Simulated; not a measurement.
# Geometry relaxation, with input and output: ZrSiO4 (part 2 of 2)

Continued. System: ZrSiO4 (I4₁/amd, 12 atoms in the cell). Method: DFT PBE, scalar-relativistic, plane waves, PAW, no spin polarisation; cutoff 420 eV, 6×6×6 k-mesh, fixed occupations. The structure derives from an entry of the Crystallography Open Database.

Geometry of the input (Å; fractional positions):
```
-3.3388  3.3388  3.0119
3.3388  -3.3388  3.0119
3.3388  3.3388  -3.0119
Zr 0.7500  0.2500  0.5000
Zr 0.0000  0.0000  0.0000
Si 0.2500  0.7500  0.5000
Si 0.5000  0.5000  0.0000
O  0.1359  0.3197  0.8162
O  0.0697  0.7534  0.6838
O  0.5034  0.3197  0.1838
O  0.0697  0.3859  0.3162
O  0.6141  0.9303  0.6838
O  0.6803  0.8641  0.1838
O  0.2466  0.9303  0.3162
O  0.6803  0.4966  0.8162
```

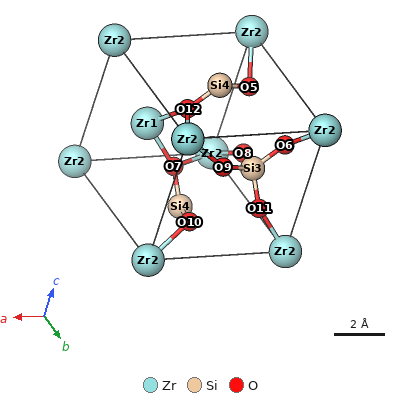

The geometry at step 3 of the log (ball-and-stick view of the cell of the calculation, seen at an oblique angle; atoms are numbered from 1 in the order of the input).

Output, continued
```
--- Forces (eV/Å), atoms counted from 1 ---
  atom   1  Zr     0.00000000    -0.00000000     0.00000000
  atom   2  Zr     0.00000000     0.00000000     0.00000000
  atom   3  Si    -0.00000000     0.00000000     0.00000000
  atom   4  Si     0.00000000     0.00000000     0.00000000
  atom   5  O     -0.00000000     0.00044665     0.00003683
  atom   6  O     -0.00044665     0.00000000     0.00003683
  atom   7  O      0.00000000    -0.00044665     0.00003683
  atom   8  O      0.00044665    -0.00000000     0.00003683
  atom   9  O      0.00000000    -0.00044665    -0.00003683
  atom  10  O     -0.00044665     0.00000000    -0.00003683
  atom  11  O      0.00000000     0.00044665    -0.00003683
  atom  12  O      0.00044665    -0.00000000    -0.00003683
  max |Σ_I F_I| component: 1.09e-17 eV/Å
--- Stress (GPa, compression-positive) ---
        0.000398       0.000000      -0.000000
        0.000000       0.000398       0.000000
        0.000000      -0.000000      -0.002004
  P = ⅓ Tr σ = -0.0004 GPa (-0.004 kbar)
--- Band table (eV; the first three rows and the last of 30) ---
  k-point 0: bands = ["-40.0101", "-39.9856", "-18.2306", "-18.2306", "-18.1239", "-18.0851", "-17.9766", "-17.9766", "-11.1238", "-10.2778", "-9.4321", "-9.2517", "-8.8890", "-8.8890", "-8.7471", "-8.7471", "0.4192", "1.9517", "2.1061", "2.6211", "2.6211", "3.2512", "3.7578", "3.8487", "4.6995", "4.7103", "4.7103", "4.8505", "5.3406", "5.3406", "6.2016", "6.2016", "6.9189", "6.9189", "6.9827", "7.0736", "7.1694", "7.1694", "7.2017", "7.7314", "12.5324", "12.9279", "12.9787", "12.9787", "13.7672", "13.9029", "14.1122", "14.2797", "14.2797", "14.6218", "15.7759", "17.0990"]
  k-point 1: bands = ["-40.0085", "-39.9872", "-18.2399", "-18.2158", "-18.1154", "-18.0948", "-17.9962", "-17.9657", "-11.0307", "-10.2803", "-9.3880", "-9.2331", "-8.9413", "-8.9190", "-8.8374", "-8.7940", "0.6156", "2.0720", "2.2694", "2.5929", "2.6127", "3.4803", "3.9024", "4.0225", "4.1328", "4.3496", "4.8690", "5.1537", "5.2392", "5.2403", "6.1696", "6.2764", "6.8359", "6.8512", "6.9081", "6.9254", "6.9860", "7.0425", "7.1993", "7.6198", "12.4707", "12.7679", "12.9719", "12.9816", "13.8672", "14.0387", "14.0818", "14.3666", "14.3913", "15.0228", "15.9699", "17.1395"]
  k-point 2: bands = ["-40.0040", "-39.9917", "-18.2417", "-18.1739", "-18.1708", "-18.0477", "-18.0392", "-17.9636", "-10.7874", "-10.3268", "-9.2672", "-9.1796", "-9.0543", "-9.0232", "-8.9952", "-8.9203", "1.1334", "2.1627", "2.6975", "2.7127", "2.7331", "3.5898", "3.7505", "3.7717", "4.2311", "4.3632", "4.6675", "4.8947", "5.2968", "5.5829", "5.7990", "6.3407", "6.4712", "6.5002", "6.6820", "6.8588", "6.8765", "6.9486", "7.1346", "7.3576", "12.3959", "12.5105", "13.0552", "13.0865", "13.6615", "13.7200", "14.4599", "14.5990", "15.2450", "15.5640", "16.1726", "16.9772"]
  k-point 29: bands = ["-39.9978", "-39.9978", "-18.2491", "-18.2491", "-18.1068", "-18.1068", "-17.9615", "-17.9615", "-10.6689", "-10.6689", "-9.3921", "-9.3921", "-8.8420", "-8.8420", "-8.8041", "-8.8041", "0.9942", "0.9942", "2.8570", "2.8570", "3.0744", "3.0744", "4.1921", "4.1921", "4.7164", "4.7164", "4.9184", "4.9184", "5.9032", "5.9032", "6.0290", "6.0290", "6.2443", "6.2443", "6.4398", "6.4398", "6.6635", "6.6635", "6.9446", "6.9446", "13.0414", "13.0414", "13.3834", "13.3834", "13.4118", "13.4118", "14.2452", "14.2452", "14.9901", "14.9901", "17.0616", "17.0616"]
--- Relaxed structure (3 steps of the walk, 3 accepted, 1 SCFs on fresh bases) ---
  F+E_penalty+E_count = -14196.44013265 eV   max|allowed force component| = 4.466e-4 eV/Å   (the final SCF, on the basis selected at the relaxed cell)
  cell:  # Å, volume = 134.2914 Å³
    - [-3.3387707541665153, 3.3387707541665153, 3.0117222958680365]
    - [3.3387707541665153, -3.3387707541665153, 3.0117222958680365]
    - [3.3387707541665153, 3.3387707541665153, -3.0117222958680365]
  atoms:
    - { symbol: Zr, position: [0.75, 0.24999999999999992, 0.49999999999999994] }
    - { symbol: Zr, position: [-6.281800995907672e-22, -5.85897455986159e-22, -4.228264360460952e-23] }
    - { symbol: Si, position: [0.24999999999999992, 0.75, 0.49999999999999994] }
    - { symbol: Si, position: [0.4999999999999999, 0.4999999999999999, -4.228264360460668e-23] }
    - { symbol: O, position: [0.13590298239881285, 0.3196649281567614, 0.8162380542420512] }
    - { symbol: O, position: [0.06966492815676142, 0.75342687391471, 0.6837619457579486] }
    - { symbol: O, position: [0.5034268739147101, 0.3196649281567614, 0.18376194575794869] }
    - { symbol: O, position: [0.06966492815676145, 0.38590298239881277, 0.3162380542420513] }
    - { symbol: O, position: [0.614097017601187, 0.9303350718432382, 0.6837619457579487] }
    - { symbol: O, position: [0.6803350718432385, 0.8640970176011871, 0.18376194575794866] }
    - { symbol: O, position: [0.24657312608528958, 0.9303350718432382, 0.31623805424205126] }
    - { symbol: O, position: [0.6803350718432385, 0.4965731260852896, 0.8162380542420511] }
```

Trajectory as extended XYZ (Å, eV, eV/Å), 4 frames, from step=1 to step=4
```
12
Lattice="-3.3388 3.3388 3.0119 3.3388 -3.3388 3.0119 3.3388 3.3388 -3.0119" Properties=species:S:1:pos:R:3:forces:R:3 step=1 energy=-14196.44017 pressure_GPa=-0.01
Zr    0.0000    3.3388    1.5059    0.0000   0.0000   0.0000
Zr    0.0000    0.0000    0.0000    0.0000   0.0000   0.0000
Si    3.3388    0.0000    1.5059    0.0000   0.0000   0.0000
Si    0.0000    0.0000    3.0119    0.0000   0.0000   0.0000
O     3.3388    2.1117   -1.0863    0.0000   0.0002  -0.0006
O     4.5659    0.0000    0.4197   -0.0002   0.0000  -0.0006
O     0.0000    1.2271    1.9256    0.0000  -0.0002  -0.0006
O     2.1117    0.0000    0.4197    0.0002   0.0000  -0.0006
O     3.3388    1.2271    2.5922    0.0000  -0.0002   0.0006
O     1.2271    0.0000    4.0981   -0.0002   0.0000   0.0006
O     3.3388   -1.2271    2.5922    0.0000   0.0002   0.0006
O     2.1117    3.3388    1.0863    0.0002   0.0000   0.0006
12
Lattice="-3.3388 3.3388 3.0117 3.3388 -3.3388 3.0117 3.3388 3.3388 -3.0117" Properties=species:S:1:pos:R:3:forces:R:3 step=2 energy=-14196.44021 pressure_GPa=0.00
Zr    0.0000    3.3388    1.5059    0.0000   0.0000   0.0000
Zr    0.0000    0.0000    0.0000    0.0000   0.0000   0.0000
Si    3.3388    0.0000    1.5059    0.0000   0.0000   0.0000
Si    0.0000    0.0000    3.0117    0.0000   0.0000   0.0000
O     3.3388    2.1117   -1.0862    0.0000   0.0010   0.0004
O     4.5658    0.0000    0.4196   -0.0010   0.0000   0.0004
O     0.0000    1.2271    1.9255    0.0000  -0.0010   0.0004
O     2.1117    0.0000    0.4196    0.0010   0.0000   0.0004
O     3.3388    1.2271    2.5921    0.0000  -0.0010  -0.0004
O     1.2271    0.0000    4.0979   -0.0010   0.0000  -0.0004
O     3.3388   -1.2271    2.5921    0.0000   0.0010  -0.0004
O     2.1117    3.3388    1.0862    0.0010   0.0000  -0.0004
12
Lattice="-3.3388 3.3388 3.0117 3.3388 -3.3388 3.0117 3.3388 3.3388 -3.0117" Properties=species:S:1:pos:R:3:forces:R:3 step=3 energy=-14196.44020 pressure_GPa=0.00
Zr    0.0000    3.3388    1.5059    0.0000   0.0000   0.0000
Zr    0.0000    0.0000    0.0000    0.0000   0.0000   0.0000
Si    3.3388    0.0000    1.5059    0.0000   0.0000   0.0000
Si    0.0000    0.0000    3.0117    0.0000   0.0000   0.0000
O     3.3388    2.1117   -1.0862    0.0000   0.0004   0.0000
O     4.5658    0.0000    0.4196   -0.0004   0.0000   0.0000
O     0.0000    1.2271    1.9255    0.0000  -0.0004   0.0000
O     2.1117    0.0000    0.4196    0.0004   0.0000   0.0000
O     3.3388    1.2271    2.5921    0.0000  -0.0004   0.0000
O     1.2271    0.0000    4.0980   -0.0004   0.0000   0.0000
O     3.3388   -1.2271    2.5921    0.0000   0.0004   0.0000
O     2.1117    3.3388    1.0862    0.0004   0.0000   0.0000
12
Lattice="-3.3388 3.3388 3.0117 3.3388 -3.3388 3.0117 3.3388 3.3388 -3.0117" Properties=species:S:1:pos:R:3:forces:R:3 step=4 energy=-14196.44013 pressure_GPa=-0.00
Zr    0.0000    3.3388    1.5059    0.0000   0.0000   0.0000
Zr    0.0000    0.0000    0.0000    0.0000   0.0000   0.0000
Si    3.3388    0.0000    1.5059    0.0000   0.0000   0.0000
Si    0.0000    0.0000    3.0117    0.0000   0.0000   0.0000
O     3.3388    2.1117   -1.0862    0.0000   0.0004   0.0000
O     4.5658    0.0000    0.4196   -0.0004   0.0000   0.0000
O     0.0000    1.2271    1.9255    0.0000  -0.0004   0.0000
O     2.1117    0.0000    0.4196    0.0004   0.0000   0.0000
O     3.3388    1.2271    2.5921    0.0000  -0.0004   0.0000
O     1.2271    0.0000    4.0980   -0.0004   0.0000   0.0000
O     3.3388   -1.2271    2.5921    0.0000   0.0004   0.0000
O     2.1117    3.3388    1.0862    0.0004   0.0000   0.0000
```

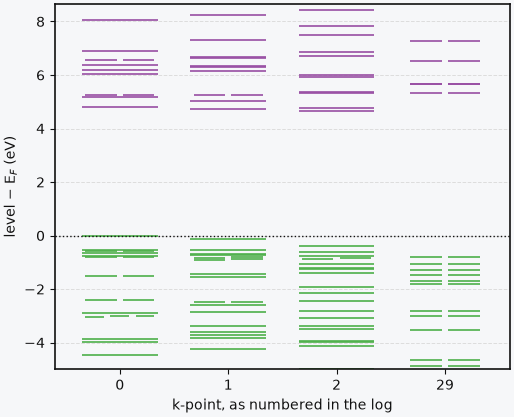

Kohn–Sham levels near the Fermi level (dotted) at the few k-points that the log prints; levels within 0.02 eV of each other stand side by side. Among these points the highest filled and lowest empty levels are 4.66 eV apart; the gap on the full mesh, 4.60 eV, has an edge at a point that isn't printed.

Key numbers

| quantity | value |
| --- | --- |
| outcome | converged |
| space group (tolerance 0.01 Å) | I4₁/amd (141) |
| electrons treated | 80 |
| free energy | −14196.4401 eV |
| Fermi energy | 7.731 eV |
| gap on the k-point mesh | 4.60 eV |
| pressure | 0.00 GPa |
| final volume | 134.29 Å³ |
| largest force (length of the vector) at the end | under 0.001 eV/Å |
| final cell | a = 5.600 Å, b = 5.600 Å, c = 5.600 Å, α = 106.81°, β = 106.81°, γ = 114.94° |
| wall time | 15 s (CPU time 59 s) |
| peak memory | 0.6 GiB |

Hardware: 4 threads of Arm Neoverse V1. The host was shared, and the program was a development build.
